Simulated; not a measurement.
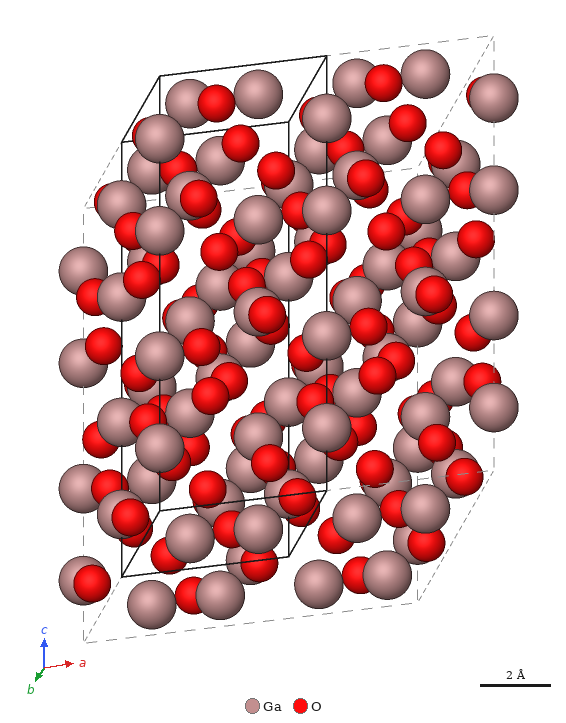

Structure drawing (spheres-only), viewed from a general direction. The solid frame is a single conventional unit cell within a 2×2×1 block. Cell: a = 5.058 Å, b = 5.058 Å, c = 13.623 Å, α = 90.00°, β = 90.00°, γ = 120.00°.

The formula is Ga₂O₃. The structure has R-3c (No. 167) symmetry and a rhombohedral (trigonal R) lattice. The structure is of the kind named corundum. With Z = 6, the cell contains 12 Ga, 18 O. Each Ga atom is coordinated by six O in a distorted octahedral arrangement at about 2.0 to 2.1 Å. Each O atom is coordinated by four Ga at about 2.0 to 2.1 Å.

The structure comes from a structure listed in the Materials Project. Earlier steps of the study, as a rule a relaxation of our own, may have changed the cell and positions, so they can lie some per cent off the listed ones. It was the input of a calculation with the program.

Timing: a run of the PBE single point behind this (40 atoms in its input) took 3.1 s (wall time) on 4 threads of Arm Neoverse V2, with a peak memory of 1 GiB. The host was shared with other jobs. The program was a development build.
